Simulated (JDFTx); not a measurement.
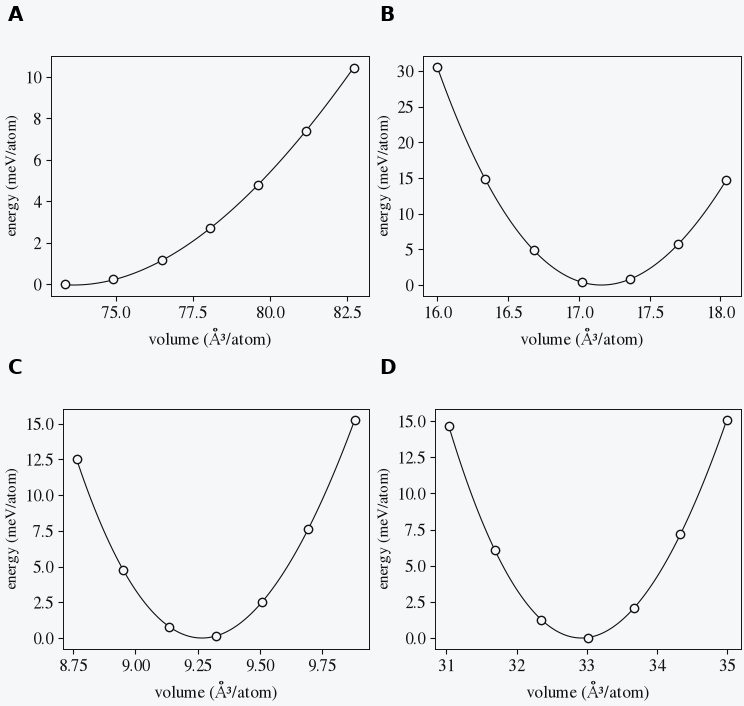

Each panel shows the energy against volume for one of these solids: K, Fm-3m (No. 225); Ti, P6/mmm (No. 191); Y, P6_3/mmc (No. 194); ZrH₂, Fm-3m (No. 225).

Calculation (JDFTx 1.7.0 (patched build)): plane-wave DFT, no spin polarisation; energies at scaled volumes of the given cell, shape and fractions fixed, counted from the fit's minimum, third-order Birch-Murnaghan fit. Level: PBE.

Match the panels to the solids.

Answer. A is K (energy from 0.01 meV/atom to 10.43 meV/atom, V0 73.63 Å³/atom, B0 3.6 GPa); B is Ti (energy from 0.40 meV/atom to 30.58 meV/atom, V0 17.16 Å³/atom, B0 112 GPa); C is ZrH₂ (energy from 0.14 meV/atom to 15.26 meV/atom, V0 9.267 Å³/atom, B0 133 GPa); D is Y (energy from 0.03 meV/atom to 15.09 meV/atom, V0 32.92 Å³/atom, B0 40.2 GPa).

For K, limits of the calculation: the fit and the printed pressures may not fully agree, or the minimum may lie near the end of the range.

For Ti, limits of the calculation: the atomic fractions, and in a volume scan the shape, are frozen while scaling, which makes layered, chain and framework solids too stiff.

For Y, limits of the calculation: the atomic fractions, and in a volume scan the shape, are frozen while scaling, which makes layered, chain and framework solids too stiff.
